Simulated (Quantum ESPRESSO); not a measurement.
Projected density-of-states run, with input and output: NiPt (part 1 of 2)

NiPt (R-3m, 2 atoms in the cell), computed with Kohn-Sham DFT of a periodic cell, PBEsol, GBRV 1.5 PBEsol, no spin polarisation (Quantum ESPRESSO 7.5).

The structure derives from a Materials Project entry.

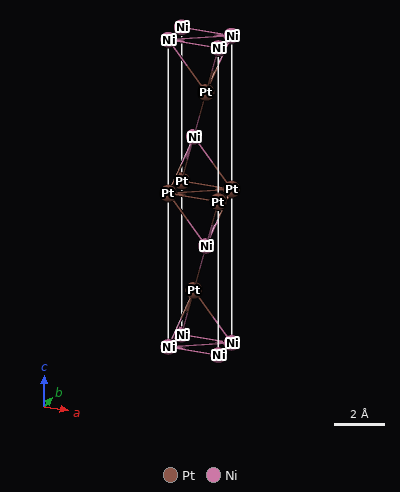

**Figure 1.** The structure (ball-and-stick view of the cell 3 times as large as that of the calculation, set on its symmetry axes, seen slightly off an axis). An atom can appear more than once, as a periodic image.

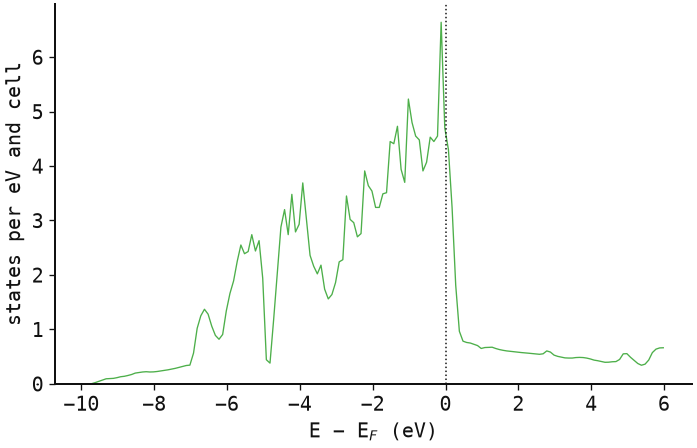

**Figure 2.** Density of states from the levels on the mesh of the run, whose fine structure reflects that mesh, with energies from the Fermi level of the run. At the top of the window the curve may fall because the computed bands end.

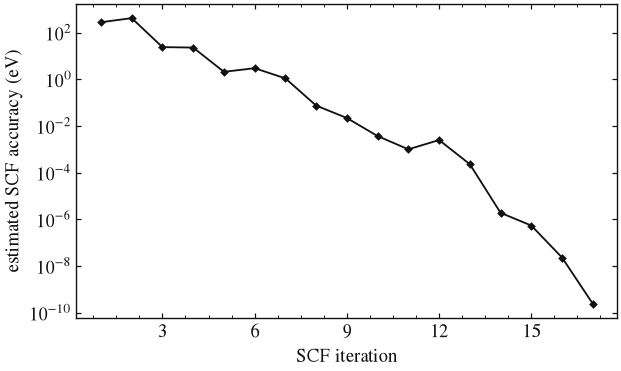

**Figure 3.** Convergence of the self-consistent field: estimated SCF accuracy against the iteration. The field takes 17 iterations in all.

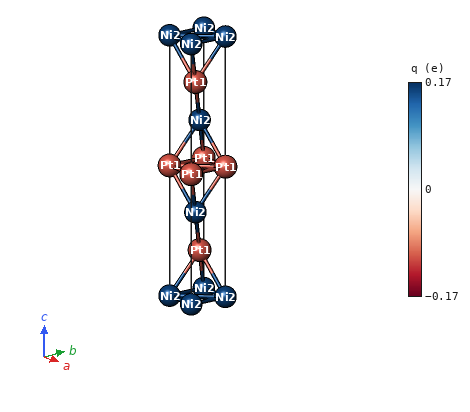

**Figure 4.** Löwdin charges, as the colour of each atom (ball-and-stick view of the cell 3 times as large as that of the calculation, set on its symmetry axes, seen slightly off an axis; atoms are numbered from 1 in the order of the input). By element: Pt −0.11 and Ni +0.16 e.

The input that produced these results follows, with the program's output.

The input:
```
&CONTROL
  calculation = 'scf'
  prefix = 'pwscf'
  outdir = './tmp'
  pseudo_dir = './pseudo'
  tprnfor = .true.
  tstress = .true.
  disk_io = 'low'
/
&SYSTEM
  ibrav = 0
  celldm(1) = 8
  nat = 2
  ntyp = 2
  ecutwfc = 45
  ecutrho = 360
  nbnd = 25
  occupations = 'smearing'
  smearing = 'fd'
  degauss = 0.00367493
/
&ELECTRONS
  conv_thr = 4d-10
  electron_maxstep = 120
  mixing_beta = 0.5
/
ATOMIC_SPECIES
Pt   195.0840 pt_pbesol_v1.4.uspp.F.UPF
Ni    58.6934 ni_pbesol_v1.4.uspp.F.UPF
CELL_PARAMETERS alat
  0.3197416230591   0.1846029121479   0.9991089140730
 -0.3197416230591   0.1846029121479   0.9991089140730
  0.0000000000000  -0.3692058242958   0.9991089140730
ATOMIC_POSITIONS crystal
Pt     0.5000000000    0.5000000000    0.5000000000
Ni     0.0000000000    0.0000000000    0.0000000000
K_POINTS automatic
6 6 6 0 0 0
```

File nscf.in:
```
&CONTROL
  calculation = 'nscf'
  prefix = 'pwscf'
  outdir = './tmp'
  pseudo_dir = './pseudo'
  disk_io = 'low'
/
&SYSTEM
  ibrav = 0
  celldm(1) = 8
  nat = 2
  ntyp = 2
  ecutwfc = 45
  ecutrho = 360
  nbnd = 25
  occupations = 'tetrahedra_opt'
/
&ELECTRONS
  conv_thr = 1d-08
  electron_maxstep = 120
  mixing_beta = 0.5
  startingwfc = 'random'
/
ATOMIC_SPECIES
Pt   195.0840 pt_pbesol_v1.4.uspp.F.UPF
Ni    58.6934 ni_pbesol_v1.4.uspp.F.UPF
CELL_PARAMETERS alat
  0.3197416230591   0.1846029121479   0.9991089140730
 -0.3197416230591   0.1846029121479   0.9991089140730
  0.0000000000000  -0.3692058242958   0.9991089140730
ATOMIC_POSITIONS crystal
Pt     0.5000000000    0.5000000000    0.5000000000
Ni     0.0000000000    0.0000000000    0.0000000000
K_POINTS automatic
9 9 9 0 0 0
```

File projwfc.in:
```
&PROJWFC
  prefix = 'pwscf'
  outdir = './tmp'
  filpdos = 'p'
  Emin = 5
  Emax = 30
  DeltaE = 0.05
/
```

Command:
```bash
OMP_NUM_THREADS=1 mpirun -n 2 pw.x -nk 2 -in pw.in > pw.out
OMP_NUM_THREADS=1 mpirun -n 2 pw.x -nk 2 -in nscf.in > nscf.out
OMP_NUM_THREADS=1 mpirun -n 1 projwfc.x -in projwfc.in > projwfc.out
```

The program's output:
```
This program is part of the open-source Quantum ESPRESSO suite
     for quantum simulation of materials; please cite
         "P. Giannozzi et al., J. Phys.:Condens. Matter 21 395502 (2009);
         "P. Giannozzi et al., J. Phys.:Condens. Matter 29 465901 (2017);
         "P. Giannozzi et al., J. Chem. Phys. 152 154105 (2020);
          URL
     in publications or presentations arising from this work. More details at

     Message from routine setup:
     using ibrav=0 with symmetry is DISCOURAGED, use correct ibrav instead

     K-points division:     npool     =       2
     Subspace diagonalization in iterative solution of the eigenvalue problem:
     a serial algorithm will be used

     G-vector sticks info
     --------------------
     sticks:   dense  smooth     PW     G-vecs:    dense   smooth      PW
     Sum        1187     589    203                20905     7337    1497

     Using Slab Decomposition

     bravais-lattice index     =            0
     lattice parameter (alat)  =       8.0000  a.u.
     unit-cell volume          =     181.1639 (a.u.)^3
     number of atoms/cell      =            2
     number of atomic types    =            2
     number of electrons       =        34.00
     number of Kohn-Sham states=           25
     kinetic-energy cutoff     =      45.0000  Ry
     charge density cutoff     =     360.0000  Ry
     scf convergence threshold =      4.0E-10
     mixing beta               =       0.5000
     number of iterations used =            8  plain     mixing
     Exchange-correlation= SLA  PW   PSX  PSC
                           (   1   4  10   8   0   0   0)

     celldm(1)=   8.000000  celldm(2)=   0.000000  celldm(3)=   0.000000
     celldm(4)=   0.000000  celldm(5)=   0.000000  celldm(6)=   0.000000

     crystal axes: (cart. coord. in units of alat)
               a(1) = (   0.319742   0.184603   0.999109 )
               a(2) = (  -0.319742   0.184603   0.999109 )
               a(3) = (   0.000000  -0.369206   0.999109 )

     reciprocal axes: (cart. coord. in units 2 pi/alat)
               b(1) = (  1.563763  0.902839  0.333631 )
               b(2) = ( -1.563763  0.902839  0.333631 )
               b(3) = (  0.000000 -1.805678  0.333631 )

     PseudoPot. # 1 for Pt read from file:
     pt_pbesol_v1.4.uspp.F.UPF
     Pseudo is Ultrasoft + core correction, Zval = 16.0
     Generated by new atomic code, or converted to UPF format
     Using radial grid of  985 points,  6 beta functions with:
                l(1) =   0
                l(2) =   0
                l(3) =   1
                l(4) =   1
                l(5) =   2
                l(6) =   2
     Q(r) pseudized with  8 coefficients,  rinner =    1.300   1.300   1.300
                                                       1.300   1.300

     PseudoPot. # 2 for Ni read from file:
     ni_pbesol_v1.4.uspp.F.UPF
     Pseudo is Ultrasoft + core correction, Zval = 18.0
     Generated by new atomic code, or converted to UPF format
     Using radial grid of  865 points,  6 beta functions with:
                l(1) =   0
                l(2) =   0
                l(3) =   1
                l(4) =   1
                l(5) =   2
                l(6) =   2
     Q(r) pseudized with 10 coefficients,  rinner =    0.980   0.980   0.980
                                                       0.980   0.980

     atomic species   valence    mass     pseudopotential
     Pt               16.00   195.08400     Pt( 1.00)
     Ni               18.00    58.69340     Ni( 1.00)

     12 Sym. Ops., with inversion, found

   Cartesian axes

     site n.     atom                  positions (alat units)
         1        Pt     tau(   1) = (   0.0000000   0.0000000   1.4986634  )
         2        Ni     tau(   2) = (   0.0000000   0.0000000   0.0000000  )

     number of k points=    32  Fermi-Dirac smearing, width (Ry)=  0.0037
                       cart. coord. in units 2pi/alat
        k(    1) = (   0.0000000   0.0000000   0.0000000), wk =   0.0092593
        k(    2) = (   0.0000000  -0.3009463   0.0556051), wk =   0.0555556
        k(    3) = (   0.0000000  -0.6018925   0.1112102), wk =   0.0555556
        k(    4) = (   0.0000000   0.9028388  -0.1668153), wk =   0.0277778
        k(    5) = (  -0.2606271  -0.1504731   0.1112102), wk =   0.0555556
        k(    6) = (  -0.2606271  -0.4514194   0.1668153), wk =   0.1111111
        k(    7) = (  -0.2606271   1.0533119  -0.1112102), wk =   0.1111111
        k(    8) = (  -0.2606271   0.7523656  -0.0556051), wk =   0.1111111
        k(    9) = (  -0.2606271   0.4514194   0.0000000), wk =   0.0555556
        k(   10) = (  -0.5212542  -0.3009463   0.2224204), wk =   0.0555556
        k(   11) = (  -0.5212542   1.2037850  -0.0556051), wk =   0.1111111
        k(   12) = (  -0.5212542   0.9028388  -0.0000000), wk =   0.0555556
        k(   13) = (   0.7818813   0.4514194  -0.3336306), wk =   0.0277778
        k(   14) = (   0.0000000   0.0000000   0.1668153), wk =   0.0185185
        k(   15) = (   0.0000000  -0.3009463   0.2224204), wk =   0.0555556
        k(   16) = (   0.0000000   1.2037850  -0.0556051), wk =   0.0555556
        k(   17) = (   0.0000000   0.9028388  -0.0000000), wk =   0.0555556
        k(   18) = (   0.0000000   0.6018925   0.0556051), wk =   0.0555556
        k(   19) = (  -0.2606271  -0.1504731   0.2780255), wk =   0.0555556
        k(   20) = (  -0.2606271   1.3542582   0.0000000), wk =   0.1111111
        k(   21) = (  -0.2606271   1.0533119   0.0556051), wk =   0.1111111
        k(   22) = (  -0.2606271   0.7523656   0.1112102), wk =   0.1111111
        k(   23) = (   1.0425084   0.6018925  -0.2780255), wk =   0.0555556
        k(   24) = (   1.0425084   0.3009463  -0.2224204), wk =   0.1111111
        k(   25) = (   1.0425084  -0.0000000  -0.1668153), wk =   0.0555556
        k(   26) = (   0.7818813   0.4514194  -0.1668153), wk =   0.0555556
        k(   27) = (   0.0000000   0.0000000   0.3336306), wk =   0.0185185
        k(   28) = (   0.0000000   1.5047313   0.0556051), wk =   0.0555556
        k(   29) = (   0.0000000   1.2037850   0.1112102), wk =   0.0555556
        k(   30) = (   1.3031355   0.7523656  -0.2224204), wk =   0.0555556
        k(   31) = (   1.3031355   0.4514194  -0.1668153), wk =   0.0555556
        k(   32) = (   0.0000000   0.0000000  -0.5004459), wk =   0.0092593

     Dense  grid:    20905 G-vectors     FFT dimensions: (  54,  54,  54)

     Smooth grid:     7337 G-vectors     FFT dimensions: (  40,  40,  40)

     Check: negative core charge=   -0.000004

     Initial potential from superposition of free atoms

     starting charge      31.5000, renormalised to      34.0000

     negative rho (up, down):  1.968E-01 0.000E+00
     Starting wfcs are   25 randomized atomic wfcs

     Self-consistent Calculation

     iteration #  1     ecut=    45.00 Ry     beta= 0.50
     Davidson diagonalization with overlap
     ethr =  1.00E-02,  avg # of iterations =  6.1

     negative rho (up, down):  1.766E-01 0.000E+00

     total energy              =    -544.19921618 Ry
     estimated scf accuracy    <      20.89015348 Ry

     iteration #  2     ecut=    45.00 Ry     beta= 0.50
     Davidson diagonalization with overlap
     ethr =  1.00E-02,  avg # of iterations =  3.0

     negative rho (up, down):  1.709E-01 0.000E+00

     total energy              =    -550.25623586 Ry
     estimated scf accuracy    <      30.59073253 Ry

     iteration #  3     ecut=    45.00 Ry     beta= 0.50
     Davidson diagonalization with overlap
     ethr =  1.00E-02,  avg # of iterations =  2.1

     negative rho (up, down):  1.761E-01 0.000E+00

     total energy              =    -553.36204451 Ry
     estimated scf accuracy    <       1.74381354 Ry

     iteration #  4     ecut=    45.00 Ry     beta= 0.50
     Davidson diagonalization with overlap
     ethr =  5.13E-03,  avg # of iterations =  1.3

     negative rho (up, down):  1.755E-01 0.000E+00

     total energy              =    -553.60573917 Ry
     estimated scf accuracy    <       1.70365851 Ry

     iteration #  5     ecut=    45.00 Ry     beta= 0.50
     Davidson diagonalization with overlap
     ethr =  5.01E-03,  avg # of iterations =  1.0

     negative rho (up, down):  1.752E-01 0.000E+00

     total energy              =    -553.66503352 Ry
     estimated scf accuracy    <       0.15476926 Ry

     iteration #  6     ecut=    45.00 Ry     beta= 0.50
     Davidson diagonalization with overlap
     ethr =  4.55E-04,  avg # of iterations =  1.0

     negative rho (up, down):  1.740E-01 0.000E+00

     total energy              =    -553.61784787 Ry
     estimated scf accuracy    <       0.22352932 Ry

     iteration #  7     ecut=    45.00 Ry     beta= 0.50
     Davidson diagonalization with overlap
     ethr =  4.55E-04,  avg # of iterations =  1.2

     negative rho (up, down):  1.737E-01 0.000E+00

     total energy              =    -553.64119782 Ry
     estimated scf accuracy    <       0.07730196 Ry

     iteration #  8     ecut=    45.00 Ry     beta= 0.50
     Davidson diagonalization with overlap
     ethr =  2.27E-04,  avg # of iterations =  1.1

     negative rho (up, down):  1.736E-01 0.000E+00

     total energy              =    -553.64814327 Ry
     estimated scf accuracy    <       0.00554413 Ry

     iteration #  9     ecut=    45.00 Ry     beta= 0.50
     Davidson diagonalization with overlap
     ethr =  1.63E-05,  avg # of iterations =  1.8

     negative rho (up, down):  1.731E-01 0.000E+00

     total energy              =    -553.64832714 Ry
     estimated scf accuracy    <       0.00163640 Ry

     iteration # 10     ecut=    45.00 Ry     beta= 0.50
     Davidson diagonalization with overlap
     ethr =  4.81E-06,  avg # of iterations =  1.8

     negative rho (up, down):  1.732E-01 0.000E+00

     total energy              =    -553.64834161 Ry
     estimated scf accuracy    <       0.00027356 Ry

     iteration # 11     ecut=    45.00 Ry     beta= 0.50
     Davidson diagonalization with overlap
     ethr =  8.05E-07,  avg # of iterations =  1.6

     negative rho (up, down):  1.732E-01 0.000E+00

     total energy              =    -553.64838144 Ry
     estimated scf accuracy    <       0.00007332 Ry

     iteration # 12     ecut=    45.00 Ry     beta= 0.50
     Davidson diagonalization with overlap
     ethr =  2.16E-07,  avg # of iterations =  1.2

     negative rho (up, down):  1.731E-01 0.000E+00

     total energy              =    -553.64829898 Ry
     estimated scf accuracy    <       0.00018410 Ry

     iteration # 13     ecut=    45.00 Ry     beta= 0.50
     Davidson diagonalization with overlap
     ethr =  2.16E-07,  avg # of iterations =  2.3

     negative rho (up, down):  1.731E-01 0.000E+00

     total energy              =    -553.64832875 Ry
     estimated scf accuracy    <       0.00001721 Ry

     iteration # 14     ecut=    45.00 Ry     beta= 0.50
     Davidson diagonalization with overlap
     ethr =  5.06E-08,  avg # of iterations =  1.0

     negative rho (up, down):  1.731E-01 0.000E+00

     total energy              =    -553.64833003 Ry
     estimated scf accuracy    <       0.00000014 Ry

     iteration # 15     ecut=    45.00 Ry     beta= 0.50
     Davidson diagonalization with overlap
     ethr =  4.04E-10,  avg # of iterations =  2.2

     negative rho (up, down):  1.731E-01 0.000E+00

     total energy              =    -553.64833006 Ry
     estimated scf accuracy    <       0.00000004 Ry

     iteration # 16     ecut=    45.00 Ry     beta= 0.50
     Davidson diagonalization with overlap
     ethr =  1.06E-10,  avg # of iterations =  1.7

     negative rho (up, down):  1.731E-01 0.000E+00

     total energy              =    -553.64833006 Ry
     estimated scf accuracy    <          1.7E-09 Ry

     iteration # 17     ecut=    45.00 Ry     beta= 0.50
     Davidson diagonalization with overlap
     ethr =  5.05E-12,  avg # of iterations =  2.9

     negative rho (up, down):  1.731E-01 0.000E+00

     End of self-consistent calculation

          k = 0.0000 0.0000 0.0000 (   935 PWs)   bands (ev):

   -82.9805 -43.6528 -43.4379 -43.4379 -33.3485 -33.1756 -33.1756   9.8423
    13.2700  15.7697  15.7697  17.2717  17.2717  17.6454  18.6972  18.6972
    19.5886  19.6455  19.6455  26.0416  34.8918  38.0692  38.8692  38.8692
    42.3520

          k = 0.0000-0.3009 0.0556 (   927 PWs)   bands (ev):
```

Time and hardware: the Quantum ESPRESSO run behind this (2 atoms in its input) needed 61 s of wall time on 2 MPI ranks of Arm Neoverse V1. The host was shared, so the time is rough.
